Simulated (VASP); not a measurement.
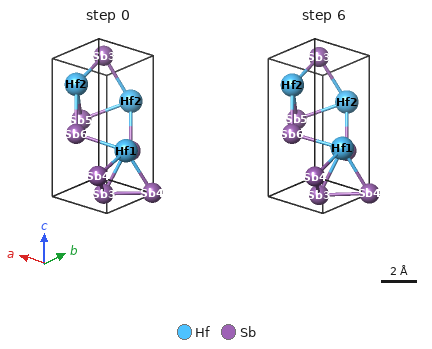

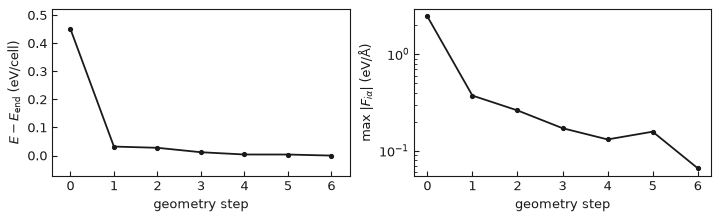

First and last geometry of a relaxation of a crystal of HfSb$_{2}$ (set up in P1), with the history of the run. A ball-and-stick model of the cell of the calculation, seen from a free direction.

The run lets the atoms move in a fixed cell, from a rattled start.

These are results of Kohn-Sham DFT of a periodic cell, r2SCAN, VASP PAW PBE potentials, recommended (VASP 6.6.1), not measurements.

The input:
```
ALGO = Normal
EDIFF = 1E-6
EDIFFG = -0.01
ENCUT = 520
IBRION = 2
ISIF = 2
ISMEAR = 0
LASPH = True
LCHARG = False
LMIXTAU = True
LREAL = False
LWAVE = False
METAGGA = R2SCAN
NELM = 80
NSW = 60
PREC = Accurate
SIGMA = 0.05
```

Launched with:
```bash
cat potpaw_PBE.64/Hf_pv/POTCAR potpaw_PBE.64/Sb/POTCAR > POTCAR
mpirun -np 1 vasp_std > vasp.out
```

Read the history and describe the run.

Answer. The run was cut off at its time limit before it had confirmed the relaxation, so the last structure need not be the relaxed one. After 6 geometry steps the energy has fallen by 0.451 eV per cell of the calculation. Largest force component: 2.5 eV/Å at the start, 0.066 eV/Å at the end. The atom that moves furthest is Hf1 (0.14 Å along [1 2 2]). Largest moves by element: Hf 0.14 Å, Sb 0.14 Å. The cell stays as it was. Some distances before and after: Hf1–Sb3 2.842 → 3.074 Å, Sb3–Sb4 3.116 → 2.914 Å, Sb3–Sb4 (another image) 2.721 → 2.917 Å, Hf1–Sb4 2.903 → 3.060 Å. Bond angles that change, for instance: Hf1–Sb6–Hf1 139.1° → 142.8°, Hf1–Sb6–Hf1 80.8° → 84.1°, Hf1–Sb6–Hf1 81.8° → 84.2°. The space group stays P1 (No. 1).

```tsv
step	E − E(0), meV/atom	largest force component, eV/Å
0	0.00	2.4650
1	-69.76	0.3736
2	-70.49	0.2622
3	-73.12	0.1717
4	-74.47	0.1314
5	-74.48	0.1580
6	-75.11	0.0661
```

Run time: the r2SCAN relaxation behind this (6 atoms in its input) was stopped at its time limit after 26 min of wall time on one MPI rank of Intel Xeon 6975P-C (Granite Rapids). The host was shared with other jobs.
